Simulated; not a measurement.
# Geometry relaxation, with input and output: ScAl₁₄N₁₆ (part 2 of 4)

The same run, continued: ScAl₁₄N₁₆ (defect cell, 31 atoms in the cell); DFT PBE, scalar-relativistic, plane waves, PAW, spin-polarised; cutoff 420 eV, 2×2×2 k-mesh, Gaussian smearing of 0.02 eV, collinear spins. The structure derives from a Materials Project entry. It belongs to a series of runs on one base structure; here: Sc after trading places with the vacancy, charge +0, atoms relaxed.

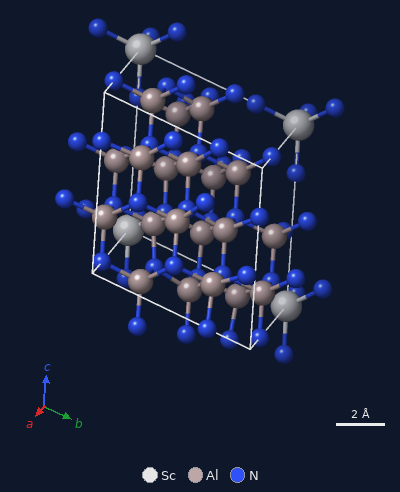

The geometry at step 4 of the log (ball-and-stick view of the cell of the calculation, seen slightly off an axis; bonded neighbours outside the cell are drawn too).

## What the program printed, continued
```
SCF iter   1: F=—  HF=-15838.566945 eV  |F-HF|=—  |Δ(HF+E_count)|=         —  Δρ=1.43e-2 (↑7.93e-3 ↓1.43e-2)  dr2=8.68e-1  dr2_m=2.07e-1  M=3.000 μB ∫|m|=3.188 μB  β_m=0.30  ethr=6.44e-4  ⟨swp⟩=1.0  Hψ=2085  notcnv=0  defer=164
preconditioner: auto → Resta (q_TF=auto, 2.332 Å⁻¹)  ε∞=4.2  [insulator: Δε(μ)=0.840 eV  Ē_g=12.470 eV  σ=0.020 eV  W_gap=1.00  n_scr=78 (ndim 8)  ℏωp=22.5 eV  f_vac=0.000  D(μ)=0.00/eV (n_scr^D=0)  ε∞_Penn≈4.2]
spin=Collinear: Resta preconditioning applied to the charge; magnetization (m = ρ↑ − ρ↓) channel mixes plain (no charge-response kernel on spin).
SCF iter   2: F=—  HF=-15838.575672 eV  |F-HF|=—  |Δ(HF+E_count)|=   8.73e-3  Δρ=9.76e-3 (↑5.31e-3 ↓9.76e-3)  dr2=3.15e-1  dr2_m=1.07e-1  M=3.000 μB ∫|m|=3.185 μB  β_m=0.55  ethr=6.44e-4  ⟨swp⟩=2.0  Hψ=626  notcnv=0  defer=164
SCF iter   3: F=—  HF=-15838.689676 eV  |F-HF|=—  |Δ(HF+E_count)|=   1.14e-1  Δρ=1.92e-3 (↑1.10e-3 ↓1.92e-3)  dr2=7.97e-3  dr2_m=4.84e-3  M=3.000 μB ∫|m|=3.183 μB  β_m=0.66  ethr=2.37e-4  ⟨swp⟩=2.5  Hψ=876  notcnv=0  defer=164
SCF iter   4: F=—  HF=-15838.701553 eV  |F-HF|=—  |Δ(HF+E_count)|=   1.19e-2  Δρ=6.02e-4 (↑3.10e-4 ↓6.02e-4)  dr2=1.50e-3  dr2_m=3.84e-4  M=3.000 μB ∫|m|=3.183 μB  β_m=0.75  ethr=6.00e-6  ⟨swp⟩=2.2  Hψ=1020  notcnv=0  defer=164
SCF iter   5: F=—  HF=-15838.701942 eV  |F-HF|=—  |Δ(HF+E_count)|=   3.88e-4  Δρ=1.95e-4 (↑1.66e-4 ↓1.95e-4)  dr2=3.19e-4  dr2_m=2.62e-5  M=3.000 μB ∫|m|=3.184 μB  β_m=0.75  ethr=1.13e-6  ⟨swp⟩=2.0  Hψ=917  notcnv=0  defer=164
SCF iter   6: F=-15838.701932 eV  HF=-15838.701984 eV  |F-HF|=5.22e-5  |Δ(HF+E_count)|=   4.26e-5  Δρ=9.47e-5 (↑5.08e-5 ↓9.47e-5)  dr2=7.50e-5  dr2_m=4.12e-6  M=3.000 μB ∫|m|=3.184 μB  ethr=7.52e-8  ⟨swp⟩=19.5  Hψ=5757  notcnv=0
SCF 2 converged in 6 iterations: F = -15838.701932 eV  dr2 = 7.50e-5
relax step   2: F+E_penalty+E_count = -15838.70193188 eV  Δ(F+E_penalty+E_count) = -1.313e0 eV  max|allowed force component| = 1.099e0 eV/Å  Δτ_max = 0.1351 Å  (6 SCF iters, dr2 threshold 1.00e-4 eV, accepted)
SCF iter   1: F=—  HF=-15838.833170 eV  |F-HF|=—  |Δ(HF+E_count)|=         —  Δρ=6.54e-3 (↑3.86e-3 ↓6.54e-3)  dr2=2.11e-1  dr2_m=3.49e-2  M=3.000 μB ∫|m|=3.183 μB  β_m=0.30  ethr=1.38e-3  ⟨swp⟩=4.0  Hψ=1190  notcnv=0  defer=153
preconditioner: auto → Resta (q_TF=auto, 2.332 Å⁻¹)  ε∞=4.3  [insulator: Δε(μ)=0.710 eV  Ē_g=12.399 eV  σ=0.020 eV  W_gap=1.00  n_scr=78 (ndim 8)  ℏωp=22.5 eV  f_vac=0.000  D(μ)=0.00/eV (n_scr^D=0)  ε∞_Penn≈4.3]
spin=Collinear: Resta preconditioning applied to the charge; magnetization (m = ρ↑ − ρ↓) channel mixes plain (no charge-response kernel on spin).
SCF iter   2: F=—  HF=-15838.849744 eV  |F-HF|=—  |Δ(HF+E_count)|=   1.66e-2  Δρ=4.49e-3 (↑2.52e-3 ↓4.49e-3)  dr2=8.42e-2  dr2_m=1.85e-2  M=3.000 μB ∫|m|=3.182 μB  β_m=0.57  ethr=1.59e-4  ⟨swp⟩=2.0  Hψ=726  notcnv=0  defer=153
SCF iter   3: F=—  HF=-15838.873121 eV  |F-HF|=—  |Δ(HF+E_count)|=   2.34e-2  Δρ=7.96e-4 (↑5.27e-4 ↓7.96e-4)  dr2=2.04e-3  dr2_m=7.44e-4  M=3.000 μB ∫|m|=3.183 μB  β_m=0.69  ethr=6.33e-5  ⟨swp⟩=3.0  Hψ=956  notcnv=0  defer=153
SCF iter   4: F=—  HF=-15838.874505 eV  |F-HF|=—  |Δ(HF+E_count)|=   1.38e-3  Δρ=2.36e-4 (↑1.47e-4 ↓2.36e-4)  dr2=2.60e-4  dr2_m=4.97e-5  M=3.000 μB ∫|m|=3.184 μB  β_m=0.74  ethr=1.53e-6  ⟨swp⟩=2.0  Hψ=984  notcnv=0  defer=153
SCF iter   5: F=—  HF=-15838.874624 eV  |F-HF|=—  |Δ(HF+E_count)|=   1.19e-4  Δρ=9.98e-5 (↑6.98e-5 ↓9.98e-5)  dr2=6.20e-5  dr2_m=8.48e-6  M=3.000 μB ∫|m|=3.184 μB  β_m=0.77  ethr=1.95e-7  ⟨swp⟩=2.0  Hψ=959  notcnv=0  defer=153
SCF iter   6: F=-15838.874622 eV  HF=-15838.874629 eV  |F-HF|=6.77e-6  |Δ(HF+E_count)|=   5.36e-6  Δρ=3.39e-5 (↑3.17e-5 ↓3.39e-5)  dr2=1.13e-5  dr2_m=5.81e-7  M=3.000 μB ∫|m|=3.184 μB  ethr=4.66e-8  ⟨swp⟩=19.2  Hψ=5352  notcnv=0
SCF 3 converged in 6 iterations: F = -15838.874622 eV  dr2 = 1.13e-5
relax step   3: F+E_penalty+E_count = -15838.87462250 eV  Δ(F+E_penalty+E_count) = -1.727e-1 eV  max|allowed force component| = 5.502e-1 eV/Å  Δτ_max = 0.0819 Å  (6 SCF iters, dr2 threshold 7.54e-5 eV, accepted)
SCF iter   1: F=—  HF=-15838.844359 eV  |F-HF|=—  |Δ(HF+E_count)|=         —  Δρ=8.49e-3 (↑4.35e-3 ↓8.49e-3)  dr2=1.85e-1  dr2_m=7.36e-2  M=3.000 μB ∫|m|=3.189 μB  β_m=0.30  ethr=1.92e-3  ⟨swp⟩=4.2  Hψ=1123  notcnv=0  defer=153
preconditioner: auto → Resta (q_TF=auto, 2.332 Å⁻¹)  ε∞=4.3  [insulator: Δε(μ)=0.665 eV  Ē_g=12.401 eV  σ=0.020 eV  W_gap=1.00  n_scr=78 (ndim 8)  ℏωp=22.5 eV  f_vac=0.000  D(μ)=0.00/eV (n_scr^D=0)  ε∞_Penn≈4.3]
spin=Collinear: Resta preconditioning applied to the charge; magnetization (m = ρ↑ − ρ↓) channel mixes plain (no charge-response kernel on spin).
SCF iter   2: F=—  HF=-15838.875688 eV  |F-HF|=—  |Δ(HF+E_count)|=   3.13e-2  Δρ=5.77e-3 (↑2.99e-3 ↓5.77e-3)  dr2=7.48e-2  dr2_m=3.74e-2  M=3.000 μB ∫|m|=3.188 μB  β_m=0.59  ethr=1.39e-4  ⟨swp⟩=2.0  Hψ=726  notcnv=0  defer=153
SCF iter   3: F=—  HF=-15838.928650 eV  |F-HF|=—  |Δ(HF+E_count)|=   5.30e-2  Δρ=8.61e-4 (↑5.05e-4 ↓8.61e-4)  dr2=1.62e-3  dr2_m=9.00e-4  M=3.000 μB ∫|m|=3.190 μB  β_m=0.67  ethr=5.63e-5  ⟨swp⟩=2.7  Hψ=985  notcnv=0  defer=153
SCF iter   4: F=—  HF=-15838.930632 eV  |F-HF|=—  |Δ(HF+E_count)|=   1.98e-3  Δρ=2.67e-4 (↑1.47e-4 ↓2.67e-4)  dr2=2.97e-4  dr2_m=7.14e-5  M=3.000 μB ∫|m|=3.190 μB  β_m=0.74  ethr=1.22e-6  ⟨swp⟩=2.0  Hψ=978  notcnv=0  defer=153
SCF iter   5: F=—  HF=-15838.930758 eV  |F-HF|=—  |Δ(HF+E_count)|=   1.27e-4  Δρ=6.68e-5 (↑5.75e-5 ↓6.68e-5)  dr2=3.77e-5  dr2_m=3.50e-6  M=3.000 μB ∫|m|=3.190 μB  β_m=0.72  ethr=2.23e-7  ⟨swp⟩=2.0  Hψ=939  notcnv=0  defer=153
SCF iter   6: F=-15838.930756 eV  HF=-15838.930758 eV  |F-HF|=2.01e-6  |Δ(HF+E_count)|=   1.06e-7  Δρ=2.73e-5 (↑2.01e-5 ↓2.73e-5)  dr2=5.57e-6  dr2_m=7.78e-7  M=3.000 μB ∫|m|=3.190 μB  ethr=2.84e-8  ⟨swp⟩=20.8  Hψ=5180  notcnv=0
SCF 4 converged in 6 iterations: F = -15838.930756 eV  dr2 = 5.57e-6
relax step   4: F+E_penalty+E_count = -15838.93075626 eV  Δ(F+E_penalty+E_count) = -5.613e-2 eV  max|allowed force component| = 2.305e-1 eV/Å  Δτ_max = 0.0797 Å  (6 SCF iters, dr2 threshold 4.88e-5 eV, accepted)
SCF iter   1: F=—  HF=-15838.936753 eV  |F-HF|=—  |Δ(HF+E_count)|=         —  Δρ=2.28e-3 (↑1.17e-3 ↓2.28e-3)  dr2=1.31e-2  dr2_m=5.17e-3  M=3.000 μB ∫|m|=3.189 μB  β_m=0.65  ethr=1.12e-4  ⟨swp⟩=3.0  Hψ=1140  notcnv=0  defer=153
preconditioner: auto → Resta (q_TF=auto, 2.332 Å⁻¹)  ε∞=4.3  [insulator: Δε(μ)=0.650 eV  Ē_g=12.363 eV  σ=0.020 eV  W_gap=1.00  n_scr=78 (ndim 8)  ℏωp=22.5 eV  f_vac=0.000  D(μ)=0.00/eV (n_scr^D=0)  ε∞_Penn≈4.3]
spin=Collinear: Resta preconditioning applied to the charge; magnetization (m = ρ↑ − ρ↓) channel mixes plain (no charge-response kernel on spin).
SCF iter   2: F=—  HF=-15838.942022 eV  |F-HF|=—  |Δ(HF+E_count)|=   5.27e-3  Δρ=7.79e-4 (↑4.23e-4 ↓7.79e-4)  dr2=9.67e-4  dr2_m=8.00e-4  M=3.000 μB ∫|m|=3.189 μB  β_m=0.58  ethr=9.85e-6  ⟨swp⟩=2.2  Hψ=1001  notcnv=0  defer=153
SCF iter   3: F=—  HF=-15838.943414 eV  |F-HF|=—  |Δ(HF+E_count)|=   1.39e-3  Δρ=2.48e-4 (↑1.48e-4 ↓2.48e-4)  dr2=1.35e-4  dr2_m=7.94e-5  M=3.000 μB ∫|m|=3.188 μB  β_m=0.66  ethr=7.27e-7  ⟨swp⟩=2.0  Hψ=950  notcnv=0  defer=153
SCF iter   4: F=—  HF=-15838.943581 eV  |F-HF|=—  |Δ(HF+E_count)|=   1.67e-4  Δρ=7.36e-5 (↑4.45e-5 ↓7.36e-5)  dr2=2.38e-5  dr2_m=5.02e-6  M=3.000 μB ∫|m|=3.188 μB  β_m=0.73  ethr=1.02e-7  ⟨swp⟩=2.0  Hψ=968  notcnv=0  defer=153
SCF iter   5: F=-15838.943588 eV  HF=-15838.943589 eV  |F-HF|=1.63e-6  |Δ(HF+E_count)|=   8.47e-6  Δρ=2.11e-5 (↑1.52e-5 ↓2.11e-5)  dr2=3.24e-6  dr2_m=3.41e-7  M=3.000 μB ∫|m|=3.188 μB  ethr=7.01e-9  ⟨swp⟩=16.5  Hψ=5049  notcnv=0
SCF 5 converged in 5 iterations: F = -15838.943588 eV  dr2 = 3.24e-6
relax step   5: F+E_penalty+E_count = -15838.94358764 eV  Δ(F+E_penalty+E_count) = -1.283e-2 eV  max|allowed force component| = 2.210e-2 eV/Å  Δτ_max = 0.0206 Å  (5 SCF iters, dr2 threshold 9.32e-6 eV, accepted)
SCF iter   1: F=—  HF=-15838.943759 eV  |F-HF|=—  |Δ(HF+E_count)|=         —  Δρ=2.01e-4 (↑1.03e-4 ↓2.01e-4)  dr2=1.39e-4  dr2_m=3.90e-5  M=3.000 μB ∫|m|=3.188 μB  β_m=0.65  ethr=8.46e-7  ⟨swp⟩=2.0  Hψ=1100  notcnv=0  defer=147
preconditioner: auto → Resta (q_TF=auto, 2.332 Å⁻¹)  ε∞=4.3  [insulator: Δε(μ)=0.653 eV  Ē_g=12.367 eV  σ=0.020 eV  W_gap=1.00  n_scr=78 (ndim 8)  ℏωp=22.5 eV  f_vac=0.000  D(μ)=0.00/eV (n_scr^D=0)  ε∞_Penn≈4.3]
spin=Collinear: Resta preconditioning applied to the charge; magnetization (m = ρ↑ − ρ↓) channel mixes plain (no charge-response kernel on spin).
SCF iter   2: F=—  HF=-15838.943681 eV  |F-HF|=—  |Δ(HF+E_count)|=   7.81e-5  Δρ=7.19e-5 (↑4.49e-5 ↓7.19e-5)  dr2=1.56e-5  dr2_m=6.88e-6  M=3.000 μB ∫|m|=3.188 μB  β_m=0.60  ethr=1.05e-7  ⟨swp⟩=2.2  Hψ=950  notcnv=0  defer=147
SCF iter   3: F=—  HF=-15838.943687 eV  |F-HF|=—  |Δ(HF+E_count)|=   6.84e-6  Δρ=2.09e-5 (↑1.56e-5 ↓2.09e-5)  dr2=1.94e-6  dr2_m=4.83e-7  M=3.000 μB ∫|m|=3.188 μB  β_m=0.67  ethr=1.18e-8  ⟨swp⟩=2.0  Hψ=904  notcnv=0  defer=148
SCF iter   4: F=—  HF=-15838.943689 eV  |F-HF|=—  |Δ(HF+E_count)|=   1.23e-6  Δρ=8.11e-6 (↑5.24e-6 ↓8.11e-6)  dr2=3.51e-7  dr2_m=5.59e-8  M=3.000 μB ∫|m|=3.188 μB  β_m=0.71  ethr=1.46e-9  ⟨swp⟩=2.0  Hψ=953  notcnv=0  defer=148
SCF iter   5: F=—  HF=-15838.943689 eV  |F-HF|=—  |Δ(HF+E_count)|=   9.27e-8  Δρ=2.81e-6 (↑1.95e-6 ↓2.81e-6)  dr2=5.09e-8  dr2_m=7.24e-9  M=3.000 μB ∫|m|=3.188 μB  β_m=0.81  ethr=2.64e-10  ⟨swp⟩=2.0  Hψ=888  notcnv=0  defer=148
SCF iter   6: F=-15838.943689 eV  HF=-15838.943689 eV  |F-HF|=1.47e-8  |Δ(HF+E_count)|=   1.00e-8  Δρ=1.38e-6 (↑9.62e-7 ↓1.38e-6)  dr2=1.94e-8  dr2_m=5.22e-10  M=3.000 μB ∫|m|=3.188 μB  ethr=3.82e-11  ⟨swp⟩=11.0  Hψ=3989  notcnv=0
SCF 6 converged in 6 iterations: F = -15838.943689 eV  dr2 = 1.94e-8
relax step   6: F+E_penalty+E_count = -15838.94368872 eV  Δ(F+E_penalty+E_count) = -1.011e-4 eV  max|allowed force component| = 3.747e-3 eV/Å  Δτ_max = 0.0020 Å  (6 SCF iters, accepted)
SCF converged after 6 iterations
Magnetization: 3.0000 μB (68.0000 up, 65.0000 down)
Absolute magnetization: 3.1952 μB (∫|ρ↑−ρ↓|, with the PAW one-centre terms)
Spin contamination: 0.0159 ħ² per cell (⟨S²⟩ above its minimum at these occupations)
Per-site moments (μB) at R_I (Å): [(0.004241153386844001, 0.830635950147443), (-0.0004001955723414732, 0.7707793065912868), (-0.0005319165353902659, 0.771536075071034), (-0.0005576156722668892, 0.7728910675368182), (0.0033508007961677794, 0.7765279384696948), (-0.0001916534217510123, 0.774735704823874), (0.0001488112780670793, 0.7618355082839242), (0.0037127058768644155, 0.7718106748263246), (-0.00047112143078595635, 0.7690898548223145), (0.003712705876864435, 0.7718106748263245), (-0.0004711214307859791, 0.7690898548223144), (0.00014881127806701426, 0.7618355082839242), (-0.0004001955723414993, 0.7707793065912861), (-0.0005319165353902069, 0.7715360750710334), (-0.000557615672266929, 0.7728910675368181), (0.46399888632019815, 0.7690898548223144), (0.03516698367181098, 0.771536075071034), (0.031584680851593445, 0.7757039522817082), (0.030615876001443876, 0.7762468212239786), (0.031584680851593466, 0.7757039522817084), (0.03492817122234673, 0.7775437415777474), (0.0292925373459145, 0.7761175582576585), (0.3738897062082788, 0.7618355082839242), (0.02929253734591453, 0.7761175582576583), (0.463998886320198, 0.7690898548223145), (0.035166983671810925, 0.7715360750710334), (0.03492817122234674, 0.7775437415777471), (0.030615876001443925, 0.7762468212239788), (0.010542479252233831, 0.7723074326444408), (0.031879329155131475, 0.7826704723901937), (0.4534751240398647, 0.7728910675368181)]
Free energy (F): -15838.943689 eV
Harris-Foulkes:  -15838.943689 eV  (|F-HF|=1.47e-8)
Internal energy: -15838.943689 eV  (E = F + TS)
E sigma→0 (E₀):  -15838.943689 eV
Fermi energy:    7.000494 eV
--- Per-component energies (eV) ---
  E_band       = -2.309643
  E_kinetic    = 2751.333090
  E_local      = -4813.934374  (includes V_loc(G=0)·N_el)
  E_nonlocal   = 953.730136
  E_hartree    = 1687.978390
  E_xc         = -1648.056653
  E_vxc        = -1790.011470  (∫ρ·V_xc dr)
  E_paw        = -9542.050494  (= ΣΔE_a)
  E_vpaw       = -479.386004  (= ΣTr[D̂ρ^β])
  E_aug_tail   = 0.001549  (compensation charges beyond the density's cutoff)
  E_ewald      = -5227.945333
  E_smearing   = -0.000000  (= −TS)
  E_closure    = -0.000000  (closes the sum)
  Σ components = -15838.943689   (vs F -15838.943689, Δ=0.00e0)
--- Forces (eV/Å), atoms counted from 1 ---
  atom   1  Sc     0.00066332     0.00066332     0.00374619
  atom   2  Al    -0.00145251     0.00168987    -0.00167953
  atom   3  Al    -0.00001441     0.00007375     0.00039708
  atom   4  Al     0.00001281     0.00084484     0.00031485
  atom   5  Al     0.00155185     0.00155185     0.00152663
  atom   6  Al    -0.00097417    -0.00097417    -0.00096818
  atom   7  Al     0.00072617    -0.00196694    -0.00044600
  atom   8  Al     0.00037971    -0.00060492    -0.00109724
  atom   9  Al     0.00040662     0.00085923     0.00093544
  atom  10  Al    -0.00060492     0.00037971    -0.00109724
  atom  11  Al     0.00085923     0.00040662     0.00093544
  atom  12  Al    -0.00196694     0.00072617    -0.00044600
  atom  13  Al     0.00168987    -0.00145251    -0.00167953
  atom  14  Al     0.00007375    -0.00001441     0.00039708
  atom  15  Al     0.00084484     0.00001281     0.00031485
  atom  16  N     -0.00070678    -0.00191941    -0.00037384
  atom  17  N      0.00009622    -0.00017899     0.00003151
  atom  18  N     -0.00030168    -0.00084161    -0.00006573
  atom  19  N      0.00064918     0.00004529     0.00087197
  atom  20  N     -0.00084161    -0.00030168    -0.00006573
  atom  21  N      0.00144296    -0.00101069    -0.00074236
  atom  22  N      0.00106128     0.00005160     0.00016687
  atom  23  N      0.00015074     0.00015074    -0.00246561
  atom  24  N      0.00005160     0.00106128     0.00016687
  atom  25  N     -0.00191941    -0.00070678    -0.00037384
  atom  26  N     -0.00017899     0.00009622     0.00003151
  atom  27  N     -0.00101069     0.00144296    -0.00074236
  atom  28  N      0.00004529     0.00064918     0.00087197
  atom  29  N      0.00005933     0.00005933     0.00219722
  atom  30  N     -0.00009802    -0.00009802     0.00088302
  atom  31  N     -0.00065564    -0.00065564    -0.00157063
  max |Σ_I F_I| component: 3.90e-5 eV/Å
--- Band table (eV; the first three rows and the last of 6) ---
  k-point 0 ↑: bands = ["-40.0680", "-18.9062", "-18.8855", "-18.8516", "-7.7078", "-7.6813", "-7.5485", "-7.2346", "-6.3702", "-6.3350", "-6.2733", "-6.2706", "-6.2634", "-6.2309", "-6.1992", "-6.1257", "-5.9286", "-5.9162", "-5.8098", "-5.6197", "1.5647", "1.6252", "1.6686", "1.6785", "1.7149", "1.8161", "1.8248", "1.9582", "2.0620", "2.1553", "2.5468", "2.7584", "3.2513", "3.2631", "3.3299", "3.5033", "3.9034", "3.9345", "4.0385", "4.1251", "4.1409", "4.2331", "4.2584", "4.3816", "4.3853", "4.6130", "5.0285", "5.0876", "5.1138", "5.1676", "5.1934", "5.2456", "5.2618", "5.2624", "5.4403", "5.4930", "5.5495", "5.6575", "5.8205", "5.8566", "6.0385", "6.0597", "6.0811", "6.2324", "6.2376", "6.3524", "6.4025", "6.4645", "11.3940", "11.4169", "11.5056", "11.6765", "11.9344", "12.3600", "12.4679", "12.4949", "12.6178", "12.6861", "12.8377", "12.8757", "12.9951", "13.1656", "13.3272", "13.3657", "13.4680", "13.5102", "14.9969", "15.0719", "15.2795", "16.3315", "16.4309", "16.4327", "16.5375", "16.5757", "16.6708", "16.9036", "16.9065", "17.0781", "17.2173"]
  k-point 1 ↑: bands = ["-40.0680", "-18.9062", "-18.8855", "-18.8516", "-8.0909", "-7.2295", "-7.2005", "-7.0637", "-6.8526", "-6.5942", "-6.5180", "-6.4537", "-6.3495", "-6.1059", "-6.0561", "-6.0404", "-5.9546", "-5.7523", "-5.7033", "-5.5460", "1.2794", "1.3419", "1.4498", "1.5705", "1.9229", "1.9973", "2.0778", "2.2001", "2.3292", "2.5601", "2.7805", "2.8779", "3.0306", "3.0653", "3.1214", "3.2029", "3.3215", "3.7056", "3.9296", "4.2082", "4.2983", "4.4813", "4.5510", "4.7359", "4.8092", "4.8502", "4.8611", "4.9023", "4.9450", "5.0027", "5.0869", "5.1746", "5.2714", "5.3140", "5.4111", "5.6551", "5.6894", "5.7612", "5.8097", "5.8393", "5.9088", "5.9245", "5.9601", "5.9946", "6.2184", "6.2360", "6.3673", "6.4823", "10.8284", "10.9487", "11.0916", "11.7898", "11.8808", "11.9937", "12.4139", "12.5545", "12.6193", "13.2794", "13.3245", "13.4741", "13.4819", "13.5854", "14.1647", "14.2486", "14.4108", "14.5389", "15.0312", "15.2536", "15.3726", "15.5108", "15.7566", "15.8521", "16.1378", "16.2917", "16.4724", "16.6450", "16.6837", "16.7944", "16.9733"]
```

A run of the PBE relaxation behind this (31 atoms in its input) took 1.8 min (wall time) on 4 threads of Arm Neoverse N1, with a peak memory of 1 GiB. Launch command: `dft run input.yaml --threads 4 --pin off --max-ram 8192MiB --backend cpu --events-out ev --progress --plain --runs-dir out`. The host was shared with other jobs. The program was a development build.
